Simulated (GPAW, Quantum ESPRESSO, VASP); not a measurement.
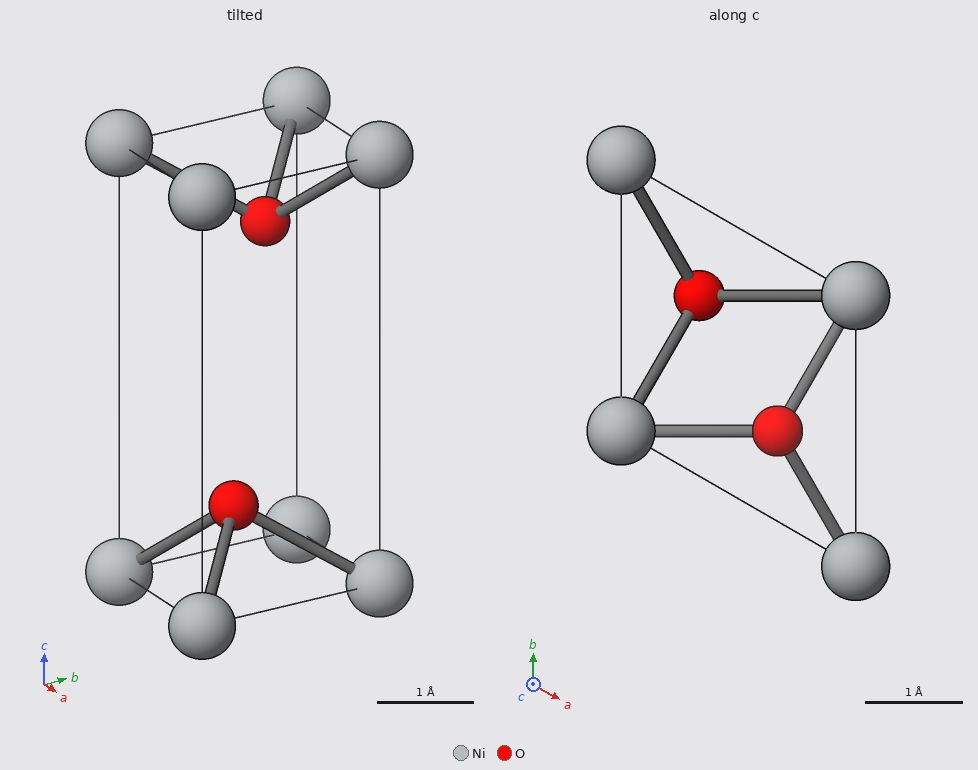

NiO2, cadmium iodide (CdI₂, 1T) type, space group P-3m1 (No. 164), a = 2.799 Å, b = 2.799 Å, c = 4.618 Å, α = 90.00°, β = 90.00°, γ = 120.00° (10.44 Å³/atom). Structure drawing (ball-and-stick), viewed slightly off an axis and along the c axis. The conventional unit cell is outlined; an atom on or near a face, edge or corner is repeated at each equivalent position. The cell is a structure listed in the Materials Project. It needn't be the stable form of this composition.

The cell was scaled uniformly, at fixed shape and fractional positions, in three programs or potential sets. Alike in all runs: functional PBE; k mesh 11 × 11 × 6 on the run's cell of 3 atoms; occupations fermi-dirac, width 0.05 eV; collinear spin, ferromagnetic start; no spin-orbit coupling.

Energies from GPAW (PAW data 1.2.1):

| volume (Å³/atom) | E − E(lowest point) (meV/atom) |
| --- | --- |
| 9.816 | 63.26 |
| 10.025 | 38.31 |
| 10.234 | 20.15 |
| 10.443 | 8.12 |
| 10.652 | 1.58 |
| 10.861 | 0.00 |
| 11.070 | 2.86 |

Question: Fit a third-order Birch-Murnaghan equation of state to these points.

Answer: V0 = 10.83 Å³/atom, B0 = 180 GPa and B0′ = 4.4. V0 lies 3.7 % above the volume of the cell as given.

The same fit in all programs:

```tsv
program	V0 (Å³/atom)	B0 (GPa)	B0′
GPAW (PAW data 1.2.1)	10.83	180	4.4
Quantum ESPRESSO (SSSP 1.3 efficiency)	?	?	?
VASP (PBE potentials, release 64 Ni, O)	10.65	181	4.6
```

Question: Estimate the row of Quantum ESPRESSO (SSSP 1.3 efficiency).

Answer: V0 = 10.62 Å³/atom, B0 = 183 GPa and B0′ = 4.6. The other rows span 10.65 to 10.83 Å³/atom and 180 to 181 GPa.

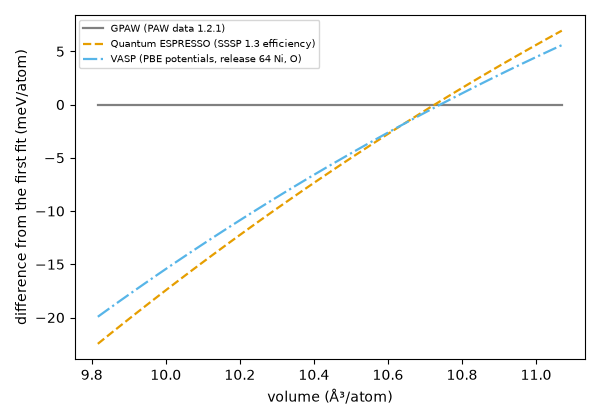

Each fitted curve, counted from its own minimum, less that of GPAW (PAW data 1.2.1). With one functional throughout, the spread comes from potentials, basis sets and numerical settings; B0′ is uncertain by a few tenths over so narrow a range. Each run keeps the magnetic state that it reached from a ferromagnetic start.

Caveat: the cell was scaled at fixed shape and fractional positions, which overstates the stiffness of a crystal with free parameters, most of all of layers and chains.

Wall time of the runs with 3 atoms in the input: PBE equation of state in Quantum ESPRESSO, 20 min on 2 threads of Intel Xeon Platinum 8375C (Ice Lake). The times give a sense of scale. The hosts were shared, so the times are rough. The version of Quantum ESPRESSO was 7.5.
